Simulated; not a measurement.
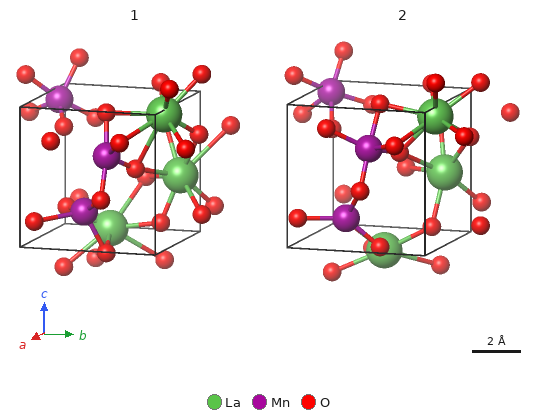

Two geometries of an amorphous cell of composition LaMnO$_{3}$ (coarse preliminary run), drawn at one scale. One is the start of a relaxation, the other its converged end. Style: ball-and-stick. Shown: the cell of the calculation, slightly off an axis.

All numbers below come from DFT PBEsol, scalar-relativistic, plane waves, PAW. (plane-wave cutoff 420 eV; k-point mesh 1 × 1 × 1; occupations gaussian; smearing width 0.05 eV; collinear spin; cell relaxed at fixed shape; force threshold 0.05 eV/Å; at most 45 steps)

> Which of the two is the end point?

Structure 2 is the relaxed one. The energy falls by 2.522 eV per cell of the calculation in 11 accepted moves (16 points after the start). The largest force component goes from 2.2 to 0.049 eV/Å. Pressure: 4.20 GPa at the start and −0.28 GPa at the end. The line search rejected the trial steps at points 7, 10, 14 of the run, counted from 0. At 2 points the geometry stayed and the basis and grid were re-selected for the new cell (energy shift of 73.8 meV per cell of the calculation at most each time). The largest move relative to the cell is that of a La atom, 0.98 Å along [1 1 −3]. By element the largest moves are La 0.98 Å, O 0.71 Å, Mn 0.44 Å. The drawn cell changes as follows: a = b = c 5.950 → 6.072 Å (+2.1 %); the volume changes by +6.3 %. Some distances before and after: La–O 3.911 → 2.341 Å, La–O 2.666 → 3.861 Å, La–O 2.834 → 3.870 Å, La–O 2.581 → 3.448 Å. New near contacts form, among them: La–O (3.91 → 2.34 Å), Mn–O (2.46 → 2.02 Å), Mn–O (3.26 → 2.40 Å). Near contacts open, among them: La–O (2.58 → 3.45 Å), La–O (2.67 → 3.86 Å), La–O (2.83 → 3.87 Å). Among the angles between lasting bonds that change: O–La–O 125.0° → 164.0°, La–O–La 118.3° → 156.2°, La–O–Mn 129.0° → 92.1°.

Limits of the set-up: the periodic images lie only 5.9 Å apart, so the values are limited by the cell's size.

Cost: the PBEsol cell relaxation behind this (15 atoms in its input) needed 19 s (wall time) on 8 threads of AMD EPYC 7R43 (Zen 3), with a peak memory of 0.59 GiB. Launch command: `dft run input.yaml --threads 8 --pin off --max-ram 14336MiB --backend cpu --events-out ev --progress --plain --runs-dir out`. The host was shared with other jobs. The program was a development build.
